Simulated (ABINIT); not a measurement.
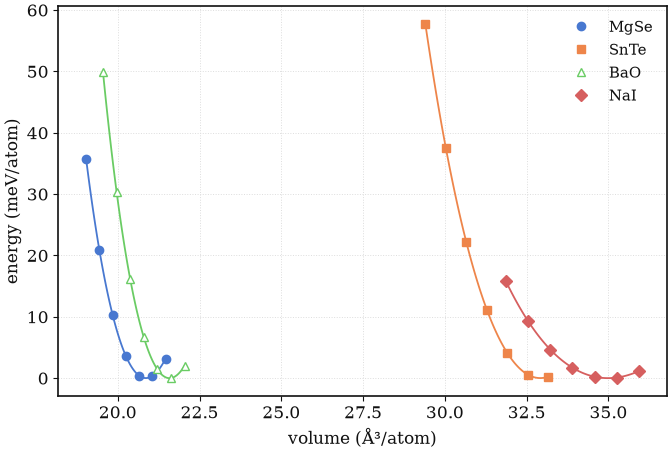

Plotted: energy against volume, with one curve for each compound, for BaO, MgSe, NaI and SnTe (all in space group Fm-3m (No. 225)).

Computed with ABINIT 10.8.3: plane-wave DFT, no spin polarisation; energies at scaled volumes of the given cell, shape and fractions fixed, counted from the fit's minimum, third-order Birch-Murnaghan fit. Level: PBE.

- occupations: Fermi–Dirac
- smearing width: 0.05 eV
- potentials: SPMS NC PBE v1.0

Settings that differ: MgSe: wave cutoff 925 eV, k mesh 8×8×8; SnTe: wave cutoff 707 eV, k mesh 7×7×7; BaO: wave cutoff 1090 eV, k mesh 8×8×8; NaI: wave cutoff 707 eV, k mesh 7×7×7.

Question: Order the curves by fitted equilibrium volume, smallest first.

Answer: MgSe 20.859, BaO 21.583, SnTe 32.916, NaI 34.986 Å³/atom.

Question: Order the curves by fitted bulk modulus, smallest first.

Answer: NaI 15.2, SnTe 40.2, MgSe 61.2, BaO 69.4 GPa.

Limits of the calculation: pressures at fixed basis lie under the slope of the energies.

Run times: 4 timed runs behind this (PBE equation of state; inputs of 2 atoms) took 2.1 to 5.5 min of wall time each, on one thread of various Arm Neoverse and Intel Xeon processors. Launch command: `abinit run.abi > log 2>&1`. The hosts were shared with other jobs, which can slow a run.
